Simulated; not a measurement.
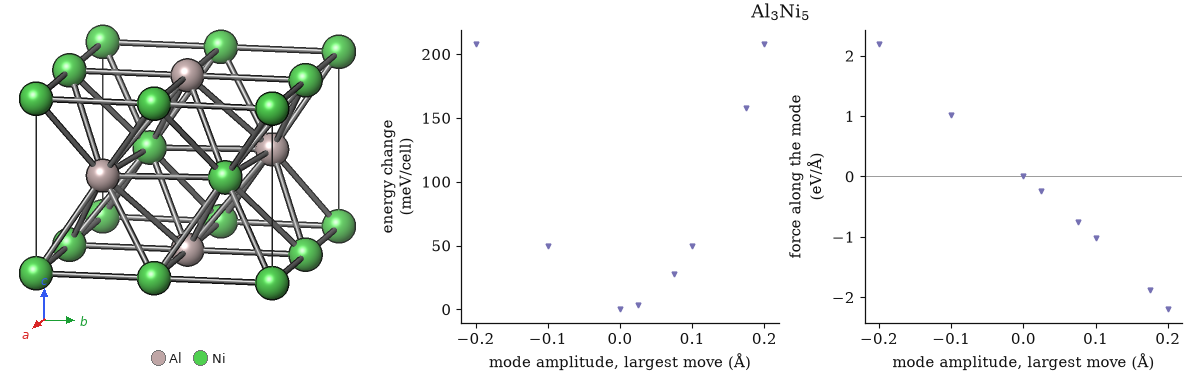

Plotted: energy change and force along the mode against mode amplitude for Al₃Ni₅, space group Cmmm (No. 65). The cell is drawn beside the plot.

The given structure:
```xyz
8
Lattice="3.2933 -3.6919 0.0000 3.2933 3.6919 0.0000 0.0000 0.0000 3.7204" Properties=species:S:1:pos:R:3 pbc="T T T"
Al    3.2933    0.0000    0.0000
Al    3.2933   -2.0652    1.8602
Al    3.2933    2.0652    1.8602
Ni    0.0000    0.0000    0.0000
Ni    1.6467    1.8460    0.0000
Ni    1.6467   -1.8460    0.0000
Ni    1.8195    0.0000    1.8602
Ni    4.7672    0.0000    1.8602
```

Displacement pattern for amplitude 1 (x, y, z for each atom, in the order of the cell):
| atom | x | y | z |
| --- | --- | --- | --- |
| Al1 | 0.00 | −0.77 | 0.00 |
| Al2 | 0.00 | 0.04 | 0.00 |
| Al3 | 0.00 | 0.04 | 0.00 |
| Ni4 | 0.00 | 0.77 | 0.00 |
| Ni5 | 1.00 | −0.10 | 0.00 |
| Ni6 | −1.00 | −0.10 | 0.00 |
| Ni7 | 0.00 | −0.13 | 0.00 |
| Ni8 | 0.00 | −0.13 | 0.00 |

Computed with an electronic-structure code: a normal mode of the cell frozen into a crystal at growing amplitude, by plane-wave density functional theory with PAW datasets, free energies less that of the undisturbed cell; scalar-relativistic. Level: PBEsol, no spin polarisation.

wave cutoff 420 eV; k mesh 8×8×10; occupations Gaussian; smearing width 0.15 eV; k shift (0, 0, 0) (mesh steps); start relaxed.

The points at mode amplitude −0.15, −0.05, 0.1 and 0.2 follow from computed ones by symmetry.

The points at mode amplitude −0.150 Å, −0.050 Å, 0.050 Å, 0.125 Å and 0.150 Å are left out of the plot. What values does the calculation give there?

```tsv
mode amplitude, largest move (Å)	energy change (meV/cell)	force along the mode (eV/Å)
-0.150	114.3	1.57
-0.050	12.3	0.50
0.050	12.3	-0.50
0.125	78.6	-1.29
0.150	114.3	-1.57
```

Caveats: no spin polarisation, a magnetic state may lie lower.

Time and hardware: 9 of the runs behind this (PBEsol single point; inputs of 8 atoms) took 20 to 56 s of wall time each (median 22 s), on 2 threads of Intel Xeon Platinum 8488C (Sapphire Rapids) or Intel Xeon at 2.5 GHz (Skylake/Cascade Lake). Launch command: `dft run input.yaml --threads 2 --pin off --max-ram 5120MiB --backend cpu --events-out ev --progress --plain --runs-dir out`. The hosts were shared, so the times are rough. The program was a development build.
